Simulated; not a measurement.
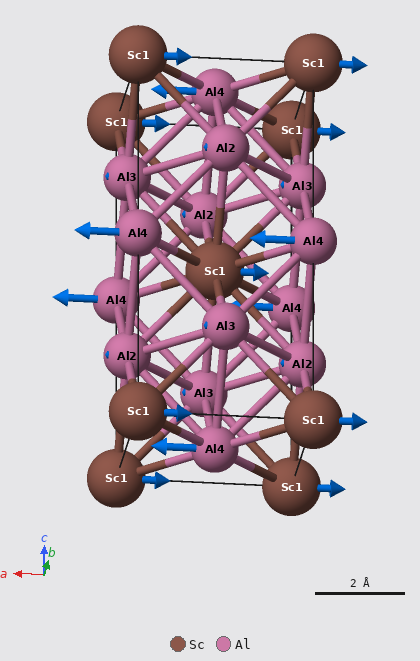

Phonons of solid ScAl$_{3}$ relaxed at 3 GPa, space group I4/mmm (No. 139), at the zone centre. The optical levels lie at 149, 221 (×2), 251, 278 (×2), 314, 332 (×2) cm⁻¹. One mode is drawn. The blue arrows give the relative displacements of the atoms. A ball-and-stick model of the conventional cell (2 times the calculation's cell), seen from a free direction. Lengths and directions refer to the drawn axes.

These are results of an electronic-structure code, DFT PBE, scalar-relativistic, plane waves, PAW, not measurements. (plane-wave cutoff 420 eV; k-point mesh 14 × 14 × 14; occupations fermi dirac; smearing width 0.15 eV; target pressure 3 GPa; no spin polarisation)

The frequencies depend somewhat on the k-mesh and the smearing.

> Which of these frequencies is the drawn mode's?

The level at 332 cm⁻¹. This is the E_u mode (doubly degenerate; one member of the set is drawn), the highest optical level, infrared-active by symmetry. The Al (2b) and Al (4d) sublattices move against the Sc sublattice, along a; the kinetic energy is shared as Al 56 %, Sc 44 %. In this calculation the crystal has no gap, so free carriers would screen its infrared response.

Time and hardware: the PBE phonon run behind this took 5.1 min (wall time) on one thread of Intel Xeon Platinum 8259CL (Skylake/Cascade Lake), with a peak memory of 1.7 GiB. The command was `dft run input.yaml --threads 1 --pin off --max-ram 3072MiB --backend cpu --events-out ev --progress --plain --runs-dir out`. The host was shared, so the time is rough. The program was a development build.
